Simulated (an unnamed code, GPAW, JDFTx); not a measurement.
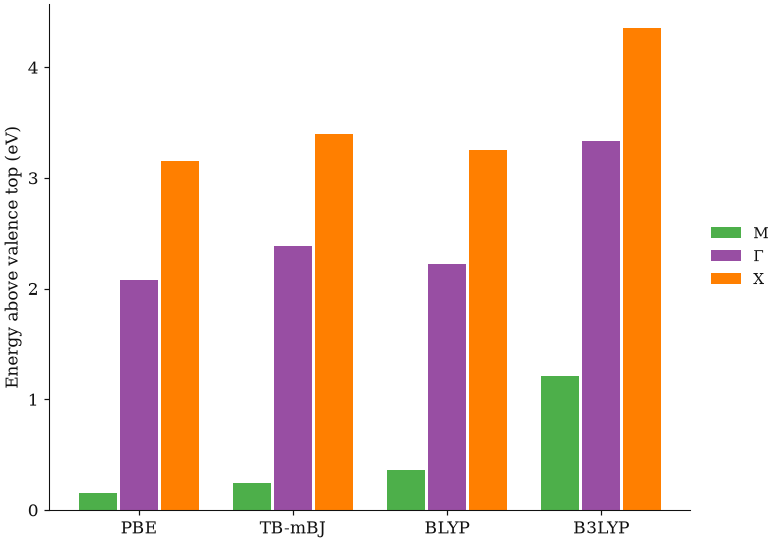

Lowest conduction level at each named k point, counted from the valence-band top at Γ, by several methods on one cell of SnO, space group P4/nmm, 4 atoms in the cell; a = 3.814 Å, c = 4.887 Å (tetragonal axes). All runs are without spin-orbit coupling and carry no moments. The cell is at 4 GPa in PBE.

```csv
method,program,M (eV),Γ (eV),X (eV)
PBE,unnamed code,0.15,2.08,3.15
TB-mBJ,GPAW,0.24,2.38,3.40
BLYP,JDFTx,0.36,2.22,3.25
B3LYP,unnamed code,1.21,3.33,4.35
```

Q: Estimate the PBE0 values. It was run as: PBE0, unnamed-code PAW, 6×6×4 k mesh, 420 eV cutoff, Fermi-Dirac smearing of 0.05 eV (unnamed code).

A: Exact exchange opens the gap over the semilocal values shown, the highest of which is 0.36 eV (BLYP) at M. PBE0 gives 1.15 eV at M, 3.41 eV at Γ and 4.50 eV at X, which is +1.00 eV from PBE at M.

Q: Does PBE0 shift these levels rigidly from PBE?

A: The shifts are +1.00 eV at M, +1.33 eV at Γ and +1.35 eV at X, and at points that aren't plotted +1.33 eV (Z), +1.27 eV (R) and +1.15 eV (A): over the named points that both runs hold, a spread of 0.35 eV on a mean of 1.24 eV, so one shift describes them only roughly.

Q: How do the methods rank at M?

A: From low to high: PBE 0.15, TB-mBJ 0.24, BLYP 0.36, PBE0 1.15, B3LYP 1.21 eV. Too close to rank are PBE against TB-mBJ (different programs, potentials, meshes and cutoffs) and PBE0 against B3LYP (different meshes).

Settings. PBE: unnamed-code PAW, 12×12×10 k mesh, 420 eV cutoff, Fermi-Dirac smearing of 0.05 eV (unnamed code). TB-mBJ: GPAW PAW data sets for LDA (gpaw-data 1.2.1), 6×6×6 k mesh, 800 eV cutoff, Fermi-Dirac smearing of 0.05 eV (GPAW 26.7.0). BLYP: PseudoDojo-SR-PBE-0.5-standard with smoothed tails, 6×6×5 k mesh, 1143 eV cutoff, Fermi-Dirac smearing of 0.05 eV (JDFTx). B3LYP: unnamed-code PAW, 4×4×3 k mesh, 420 eV cutoff, Fermi-Dirac smearing of 0.05 eV (unnamed code).

These are five of the 27 methods that were run on this cell. Runs that lie over 0.07 eV from the median of the programs for their method weren't drawn. The runs come from different programs and meshes, which adds differences of its own. The usual form of SnO is litharge (tetragonal). TB-mBJ, PBE0 and B3LYP: the PAW data sets were made with another functional. LDA, GGA and most meta-GGA functionals understate gaps. TB-mBJ: this is a model potential built to give gaps, with no total energy. BLYP: the potentials were made for another functional. PBE0: the k mesh is thin for exact exchange. B3LYP: the k mesh is coarse, so the values aren't converged, least of all with exact exchange.

Wall-clock times with 4 atoms in the input: PBE single point in the unnamed code, 19 s on 2 threads; PBE0 band structure in the unnamed code, 78 s on one NVIDIA H100 GPU, with 2 threads; B3LYP band structure in the unnamed code, 84 s on 2 threads. They ran on 2 threads of various AMD EPYC, Arm Neoverse and Intel Xeon processors, plus one NVIDIA H100 GPU for one of the runs. Each time covers all that its run computed. The hosts were shared, so the times are rough. The unnamed code was a development build.
